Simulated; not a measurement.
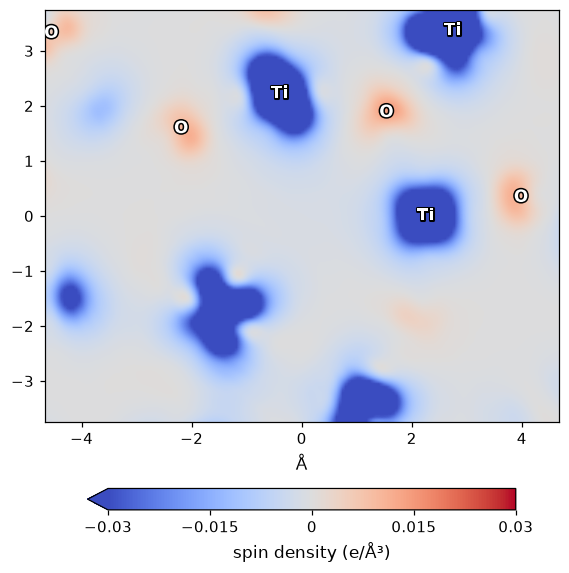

*An oxygen vacancy in TiO2 (48-site supercell, relaxed). Spin density (up less down): a map on a plane through the defect site (centre) and two of its neighbours; periodic copies of the defect may show near the edges.*

Host space group Pbcn; k mesh 2×2×2, Gaussian smearing of 0.05 eV; spin-polarised. Periodic copies of the defect are only 8.7 Å apart, so its states may overlap. The defect started at one place with small seeded moments; other sites and spin states weren't tried.

Theory: DFT PBE, scalar-relativistic, plane waves, PAW.

Core electrons are frozen (PAW), so the fields are smoothed inside the atomic spheres.

**How large is the moment, and where does it sit?**

The supercell carries 2.0 μB. The unpaired spin is spread over 16 of the cell's 16 Ti atoms, so it isn't localised in this cell: about 25 % lies on the 15 atoms within 3.1 Å of the site, out of 47. Shares are sums over atomic cells sized by the Bader volumes. Semilocal functionals often fail to trap an extra electron as a polaron in such oxides.

Cost: 3 timed runs behind this (inputs of 47 to 48 atoms) took 18 s to 32 min of wall time each, on 4 threads of Arm Neoverse N1. Launch command: `dft run input.yaml --threads 4 --pin off --max-ram 10240MiB --backend cpu --events-out ev --progress --plain --runs-dir out`. The hosts were shared, and the program was a development build.
